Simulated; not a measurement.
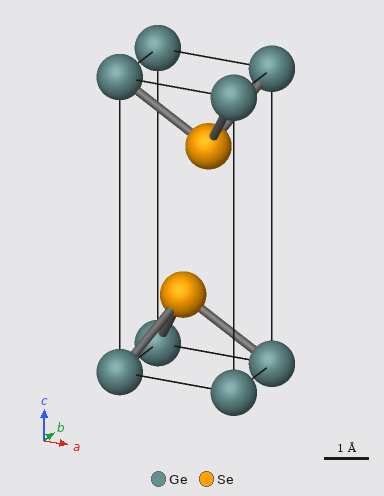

This ball-and-stick model is shown slightly off an axis. Lines trace the edges of the conventional unit cell.

Cell constants: a = 3.63 Å, b = 3.63 Å, c = 6.88 Å, α = 90.00°, β = 90.00°, γ = 120.00°.

Work out the formula from the picture.

Answer. GeSe2. The cell holds 1 Ge, 2 Se, counting shared atoms by their share.

What space-group symmetry does the structure have?

Answer. P-3m1 (No. 164), with Ge on 1a and Se on 2d.

Structure type?

Answer. Cadmium iodide (CdI₂, 1T) type.

What is the coordination of Se?

Answer. Each Se has three Ge in a trigonal pyramidal arrangement at about 2.6 Å.

In how many dimensions do the bonds extend?

Answer. The bonds build GeSe2 layers parallel to (001).

Starting structure: a structure listed in the Materials Project, with elements exchanged, so it need not be a known form of the compound. The picture shows the end point of a geometry optimisation with DFT PBE, scalar-relativistic, plane waves, PAW.

A run of the PBE cell relaxation behind this (3 atoms in its input) took 76 s of wall time on one thread of Intel Xeon Platinum 8488C (Sapphire Rapids), with a peak memory of 0.55 GiB. The host was shared, so the time is rough. The program was a development build.
